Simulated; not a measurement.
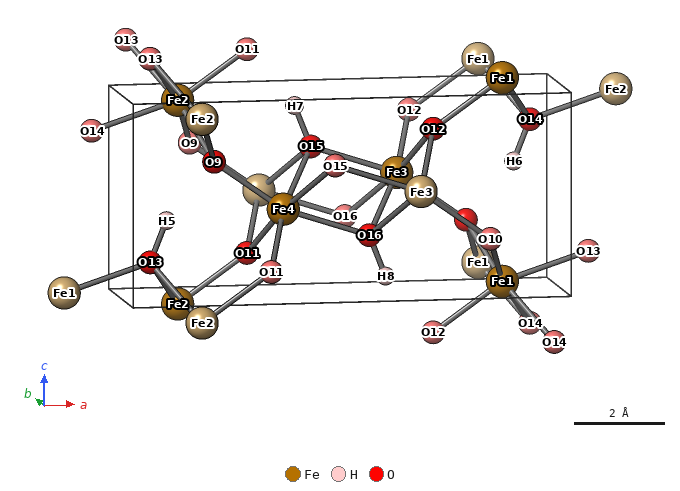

The structure (ball-and-stick view of the cell of the calculation, seen slightly off an axis; neighbours outside the cell are drawn fainter; atoms are numbered from 1 in the order of the input).

FeHO2: field-gradient calculation (part 1 of 2)

The run: field-gradient calculation of FeHO2 (Pnma, 16 atoms in the cell). Method and program: DFT, LDA, plane-wave PAW, default files, scalar-relativistic, spin-polarised.

It belongs to a series of runs on one base structure; here: functional LDA at the relaxed positions. Figures and captions count atoms from 1; the log counts them from 0 in places.

**The program's output**
```
Warning: where an SCF of this run starts from atoms to list the orders of its open shells, Fe (sites 0, 1, 2, 3, from 0) starts with 4.00 μB on its 3d shell, in the place of the 5.00 μB that the deck gives it: its open shells can hold no more by Hund's first rule. To start from spheres of the given moment, type scf.initial_density.shell_occupations: []
Engine: dft, aarch64-unknown-linux-gnu
Pseudopotentials: kind: paw
Pseudopotential: Fe, paw, valence charge 16, recommended cutoff 420 eV (normal), Fe.paw
Pseudopotential: H, paw, valence charge 1, recommended cutoff 420 eV (normal), H.paw
Pseudopotential: O, paw, valence charge 6, recommended cutoff 420 eV (normal), O.paw
Functional definition: SPW92
  exchange = slater_x
  correlation = pw_c
Crystal: 16 atoms, lattice volume = 138.076 Å³
Basis set: ecut = 420 eV, 2685 PW (Γ)
Bands: 84, of which v1, the nominal top of the filled ones, is band 58 counted from 1 (57 counted from 0)
Symmetry: 8 space group operations
Space group: Pnma (ITA 62), of the structure as read, at distance tolerance 5.2e-5 Å
Magnetic group: BNS 62.441 (UNI 539), of the structure as read, at distance tolerance 5.2e-5 Å
k-points: 144 of 750
Non-local potential: Fe, projectors of the file, l = 0: 3, l = 1: 2, l = 2: 3, l = 3: 1
Non-local potential: H, projectors of the file, l = 0: 2, l = 1: 1
Non-local potential: O, projectors of the file, l = 0: 2, l = 1: 2, l = 2: 1
PAW form: soft (Blöchl's): semilocal exchange-correlation on the pseudo side does not see the compensation charge
PAW frozen core: Fe, regenerated for the run's functional, and the local potential with it (the file was generated under x = pbe(κ = 0.804, μ = 0.2195149727645171), c = pbe(β = 0.06672455060314922))
PAW frozen core: O, regenerated for the run's functional, and the local potential with it (the file was generated under x = pbe(κ = 0.804, μ = 0.2195149727645171), c = pbe(β = 0.06672455060314922))
PAW one-centre angular grid: Fe, 590 points (default); XC on 64 Gauss nodes
PAW one-centre angular grid: H, 110 points (default); XC on 64 Gauss nodes
PAW one-centre angular grid: O, 110 points (default); XC on 64 Gauss nodes
Initial density: superposition of atomic densities (chi_scale 0.1, normalization cell, long waves kept (reshape's long-wave potential 0.08 eV rms))
Starting moments: Σ|m| = 20 μB on 4 of 16 sites
Initial wavefunctions: pseudopotential atomic-orbital guess
Functional: x = slater, c = lda
SCF iter   1: F=—  HF=-22184.252201 eV  |F-HF|=—  |Δ(HF+E_count)|=         —  Δρ=1.87e-1 (↑5.24e-2 ↓1.87e-1)  dr2=4.44e1  dr2_m=1.36e1  M=8.549 μB ∫|m|=8.903 μB  β_m=0.30  ethr=3.10e-3  ⟨swp⟩=5.9  Hψ=86977  notcnv=0  defer=53
Mixer restart at iter 1: flushing history
preconditioner: auto → Kerker (q_TF=auto, 2.650 Å⁻¹)  [metal: Δε(μ)=0.001 eV  Ē_g=13.279 eV  σ=0.050 eV  W_gap=0.00  n_scr=44 (ndim 8)  ℏωp=29.0 eV  f_vac=0.000  D(μ)=16.63/eV (n_scr^D=248)]
spin=Collinear: Kerker preconditioning applied to the charge; magnetization (m = ρ↑ − ρ↓) channel mixes plain (no charge-response kernel on spin).
SCF iter   2: F=—  HF=-22182.700226 eV  |F-HF|=—  |Δ(HF+E_count)|=    1.55e0  Δρ=6.81e-2 (↑3.91e-2 ↓6.81e-2)  dr2=7.21e0  dr2_m=2.69e0  M=10.536 μB ∫|m|=10.682 μB  β_m=0.37  ethr=3.10e-3  ⟨swp⟩=3.0  Hψ=51760  notcnv=0  defer=3683
SCF iter   3: F=—  HF=-22181.811892 eV  |F-HF|=—  |Δ(HF+E_count)|=   8.88e-1  Δρ=3.64e-2 (↑2.61e-2 ↓3.64e-2)  dr2=3.08e0  dr2_m=8.39e-1  M=10.592 μB ∫|m|=10.727 μB  β_m=0.59  ethr=3.10e-3  ⟨swp⟩=2.1  Hψ=31259  notcnv=0  defer=3675
SCF iter   4: F=—  HF=-22180.970095 eV  |F-HF|=—  |Δ(HF+E_count)|=   8.42e-1  Δρ=1.59e-2 (↑8.61e-3 ↓1.59e-2)  dr2=5.97e-1  dr2_m=8.31e-2  M=10.958 μB ∫|m|=11.060 μB  β_m=0.78  ethr=2.66e-3  ⟨swp⟩=2.8  Hψ=36924  notcnv=0  defer=3675
SCF iter   5: F=—  HF=-22181.000700 eV  |F-HF|=—  |Δ(HF+E_count)|=   3.06e-2  Δρ=1.47e-2 (↑7.29e-3 ↓1.47e-2)  dr2=3.25e-1  dr2_m=8.39e-2  M=11.271 μB ∫|m|=11.378 μB  β_m=0.87  ethr=5.14e-4  ⟨swp⟩=2.1  Hψ=30668  notcnv=0  defer=3670
SCF iter   6: F=—  HF=-22180.970953 eV  |F-HF|=—  |Δ(HF+E_count)|=   2.97e-2  Δρ=5.79e-3 (↑5.00e-3 ↓5.79e-3)  dr2=6.39e-2  dr2_m=2.55e-2  M=11.544 μB ∫|m|=11.629 μB  β_m=0.93  ethr=2.80e-4  ⟨swp⟩=2.0  Hψ=37795  notcnv=0  defer=3670
SCF iter   7: F=—  HF=-22180.962114 eV  |F-HF|=—  |Δ(HF+E_count)|=         —  Δρ=3.15e-3 (↑3.15e-3 ↓1.01e-3)  dr2=2.01e-2  dr2_m=2.08e-3  M=11.776 μB ∫|m|=11.855 μB  β_m=0.93  ethr=5.51e-5  ⟨swp⟩=2.5  Hψ=44161  notcnv=0  defer=3672
SCF iter   8: F=—  HF=-22180.956762 eV  |F-HF|=—  |Δ(HF+E_count)|=   5.35e-3  Δρ=8.82e-4 (↑8.82e-4 ↓4.66e-4)  dr2=6.24e-4  dr2_m=3.34e-4  M=11.951 μB ∫|m|=12.024 μB  β_m=0.88  ethr=1.74e-5  ⟨swp⟩=2.7  Hψ=40541  notcnv=0  defer=3672
SCF iter   9: F=—  HF=-22180.957507 eV  |F-HF|=—  |Δ(HF+E_count)|=   7.45e-4  Δρ=6.87e-4 (↑3.09e-4 ↓6.87e-4)  dr2=9.80e-4  dr2_m=1.13e-4  M=11.984 μB ∫|m|=12.055 μB  β_m=0.94  ethr=5.38e-7  ⟨swp⟩=2.0  Hψ=41067  notcnv=0  defer=3672
SCF iter  10: F=—  HF=-22180.957409 eV  |F-HF|=—  |Δ(HF+E_count)|=   9.82e-5  Δρ=1.23e-4 (↑1.23e-4 ↓1.09e-4)  dr2=5.08e-5  dr2_m=9.01e-6  M=11.976 μB ∫|m|=12.047 μB  β_m=0.97  ethr=5.38e-7  ⟨swp⟩=2.8  Hψ=40359  notcnv=0  defer=3672
SCF iter  11: F=—  HF=-22180.957413 eV  |F-HF|=—  |Δ(HF+E_count)|=   4.01e-6  Δρ=4.18e-5 (↑3.77e-5 ↓4.18e-5)  dr2=1.50e-5  dr2_m=4.32e-8  M=11.977 μB ∫|m|=12.048 μB  β_m=0.99  ethr=4.38e-8  ⟨swp⟩=2.3  Hψ=32707  notcnv=0  defer=3672
SCF iter  12: F=—  HF=-22180.957412 eV  |F-HF|=—  |Δ(HF+E_count)|=   1.59e-6  Δρ=2.10e-5 (↑1.47e-5 ↓2.10e-5)  dr2=2.50e-6  dr2_m=6.87e-8  M=11.974 μB ∫|m|=12.046 μB  β_m=0.99  ethr=1.29e-8  ⟨swp⟩=2.5  Hψ=32227  notcnv=0  defer=3672
SCF iter  13: F=—  HF=-22180.957411 eV  |F-HF|=—  |Δ(HF+E_count)|=   3.57e-7  Δρ=7.39e-6 (↑7.01e-6 ↓7.39e-6)  dr2=4.85e-7  dr2_m=7.26e-9  M=11.974 μB ∫|m|=12.046 μB  β_m=0.95  ethr=2.15e-9  ⟨swp⟩=2.5  Hψ=31481  notcnv=0  defer=3672
SCF iter  14: F=—  HF=-22180.957411 eV  |F-HF|=—  |Δ(HF+E_count)|=   1.11e-7  Δρ=3.74e-6 (↑1.70e-6 ↓3.74e-6)  dr2=3.24e-8  dr2_m=4.40e-9  M=11.974 μB ∫|m|=12.046 μB  β_m=0.98  ethr=4.18e-10  ⟨swp⟩=2.5  Hψ=33980  notcnv=0  defer=3672
SCF iter  15: F=-22180.957411 eV  HF=-22180.957411 eV  |F-HF|=4.98e-9  |Δ(HF+E_count)|=   5.63e-9  Δρ=1.77e-6 (↑9.45e-7 ↓1.77e-6)  dr2=5.79e-9  dr2_m=1.11e-9  M=11.974 μB ∫|m|=12.046 μB  ethr=2.80e-11  ⟨swp⟩=8.6  Hψ=107025  notcnv=0
SCF 1 converged in 15 iterations: F = -22180.957411 eV  dr2 = 5.79e-9
  greatest PAW one-centre occupation: 1.003 electrons in one spin orbital (limit 2), on the Fe atom at site 3 (counted from 0), in its partial waves of l = 1
Symmetry: 4 space group operations
k-points: 144 of 750 (time reversal used)
Initial density: read from a saved state, or passed on in memory by an earlier SCF of this step, an earlier step, the calling program or the single point that the run made first
Starting moments: Σ|m| = 20 μB on 4 of 16 sites; this step starts from the density that it was given
Initial wavefunctions: those read from a saved state, or passed on in memory by an earlier step or the calling program
iter 1 solved again at ethr=4.98e-12 eV; its pass at ethr=8.62e-7 eV (dr2=5.77e-9 eV) is discarded
SCF iter   1: F=—  HF=-22180.957411 eV  |F-HF|=—  |Δ(HF+E_count)|=         —  Δρ=1.77e-6 (↑9.46e-7 ↓1.77e-6)  dr2=5.78e-9  dr2_m=1.12e-9  M=11.974 μB ∫|m|=12.046 μB  ethr=4.98e-12  ⟨swp⟩=1.0  Hψ=93551  notcnv=0
preconditioner: auto → Kerker (q_TF=auto, 2.650 Å⁻¹)  [metal: Δε(μ)=0.001 eV  Ē_g=13.491 eV  σ=0.050 eV  W_gap=0.00  n_scr=44 (ndim 8)  ℏωp=29.0 eV  f_vac=0.050  D(μ)=15.80/eV (n_scr^D=212)]
spin=Collinear: Kerker preconditioning applied to the charge; magnetization (m = ρ↑ − ρ↓) channel mixes plain (no charge-response kernel on spin).
SCF iter   2: F=—  HF=-22180.957411 eV  |F-HF|=—  |Δ(HF+E_count)|=   2.56e-8  Δρ=9.25e-6 (↑4.74e-6 ↓9.25e-6)  dr2=2.11e-7  dr2_m=2.09e-8  M=11.974 μB ∫|m|=12.045 μB  β_m=0.30  ethr=4.98e-12  ⟨swp⟩=4.0  Hψ=56420  notcnv=0
SCF iter   3: F=-22180.957411 eV  HF=-22180.957411 eV  |F-HF|=1.05e-8  |Δ(HF+E_count)|=   2.42e-8  Δρ=2.38e-6 (↑1.18e-6 ↓2.38e-6)  dr2=9.89e-9  dr2_m=1.35e-9  M=11.974 μB ∫|m|=12.046 μB  ethr=4.98e-12  ⟨swp⟩=1.2  Hψ=71308  notcnv=0
SCF 2 converged in 3 iterations: F = -22180.957411 eV  dr2 = 9.89e-9
  greatest PAW one-centre occupation: 1.003 electrons in one spin orbital (limit 2), on the Fe atom at site 0 (counted from 0), in its partial waves of l = 1
WARN: the run takes no state from an SCF along what the orbitals of the run's state read of its open shells (or to have them read: on a GPU, or by another smearing), with 4 of the crystal's symmetry operations given up: the memory left no room for the minimisation of its SCF, so that no field was tried
WARN: an SCF from antiferromagnetic starting moments (5.00, -5.00, -5.00, 5.00, 0.00, 0.00, 0.00, 0.00, 0.00, 0.00, 0.00, 0.00, 0.00, 0.00, 0.00, 0.00 Bohr magnetons, atom by atom) was not made, by what the run has read of turns of its moments that order reads lower: the deck asks for what bars it, or types moments that do (magnetization.spin_polarized, in the input reference, names some of the keys), or the run goes by scf.lower_state_search: light, the default, which as a rule tries one only behind a close that has lost an order of both signs, or on which an open d or half-filled 4f shell of a PAW file has lost a moment that was set nearer to Hund's than to what is left; or, under a Hubbard U, one that names an f shell that the input leaves bare beside given moments, or a larger moment for a shell of low spin that is given one. standard, with a start from the atoms, tries one behind each close (in a relaxation, ahead of its steps or at their end). To set out from that order, type those moments (crystal.atoms[].spin; where shells were raised to Hund's moment, beside crystal.symmetry.detect: false) under scf.lower_state_search: light. The bands of the close that named these starting moments, or of the one ahead of a search that led to it (under cold or Methfessel-Paxton smearing those of the Gaussian ahead of it) read a cost of -681.56 meV for the turn to them, carried on from a small turn (-681.56 by the pairs of d shells alone)
SCF converged after 15 iterations
Magnetization: 11.9741 μB (63.9871 up, 52.0129 down)
Absolute magnetization: 12.0516 μB (∫|ρ↑−ρ↓|, with the PAW one-centre terms)
Spin contamination: 0.1464 ħ² per cell (⟨S²⟩ above its minimum at these occupations)
Per-site moments (μB) at R_I (Å): [(2.497443696280832, 0.7938582683042863), (2.497443696280832, 0.7938582683042861), (2.4974436962808313, 0.793858268304286), (2.49744369628083, 0.793858268304286), (0.003322753974895495, 0.41425333838656775), (0.0033227539748956567, 0.41425333838656775), (0.0033227539748952946, 0.41425333838656775), (0.003322753974895216, 0.41425333838656786), (0.10410185952149735, 0.6974913440643087), (0.10410185952149727, 0.6974913440643083), (0.10410185952149716, 0.6974913440643087), (0.10410185952149706, 0.6974913440643087), (0.03658124986909352, 0.41425333838656775), (0.03658124986909349, 0.41425333838656775), (0.03658124986909345, 0.41425333838656775), (0.036581249869093474, 0.41425333838656786)]
Free energy (F): -22180.957411 eV
Harris-Foulkes:  -22180.957411 eV  (|F-HF|=4.98e-9)
Internal energy: -22180.827466 eV  (E = F + TS)
E sigma→0 (E₀):  -22180.892439 eV
Entropy (-TS):   -0.129945 eV (-8.122 meV/atom)
Fermi energy:    8.637614 eV
--- Per-component energies (eV) ---
  E_band       = -1560.137148
  E_kinetic    = 2796.212315
  E_local      = -14526.786376  (includes V_loc(G=0)·N_el)
  E_nonlocal   = 1312.270386
  E_hartree    = 5855.270585
  E_xc         = -1065.295540
  E_vxc        = -1374.075526  (∫ρ·V_xc dr)
  E_paw        = -6395.700999  (= ΣΔE_a)
  E_vpaw       = -1478.321112  (= ΣTr[D̂ρ^β])
  E_aug_tail   = 0.017725  (compensation charges beyond the density's cutoff)
  E_ewald      = -10159.197077
  E_core_change = 2.381515  (= ΣΔE_core)
  E_smearing   = -0.129945  (= −TS)
  E_closure    = 0.000000  (closes the sum)
  Σ components = -22180.957411   (vs F -22180.957411, Δ=0.00e0)
--- Forces (eV/Å), atoms counted from 1 ---
  atom   1  Fe     0.05486773     0.00000000    -0.05490621
  atom   2  Fe    -0.05486773    -0.00000000     0.05490621
  atom   3  Fe    -0.05486773     0.00000000    -0.05490621
  atom   4  Fe     0.05486773    -0.00000000     0.05490621
  atom   5  H      0.18604382     0.00000000     0.34445310
  atom   6  H     -0.18604382    -0.00000000    -0.34445310
  atom   7  H     -0.18604382     0.00000000     0.34445310
  atom   8  H      0.18604382    -0.00000000    -0.34445310
  atom   9  O      0.38556616     0.00000000     0.45584550
  atom  10  O     -0.38556616    -0.00000000    -0.45584550
  atom  11  O     -0.38556616     0.00000000     0.45584550
  atom  12  O      0.38556616    -0.00000000    -0.45584550
  atom  13  O     -0.09877349    -0.00000000    -1.23356420
  atom  14  O      0.09877349     0.00000000     1.23356420
  atom  15  O      0.09877349    -0.00000000    -1.23356420
  atom  16  O     -0.09877349     0.00000000     1.23356420
  max |Σ_I F_I| component: 4.44e-16 eV/Å
```

The run behind this (16 atoms in its input) took 3.5 min of wall time on 4 threads of Arm Neoverse V1, with a peak memory of 2.5 GiB. The command was `dft run input.yaml --threads 4 --pin off --max-ram 8192MiB --backend cpu --events-out ev --progress --plain --runs-dir out`. The host was shared with other jobs. The program was a development build.
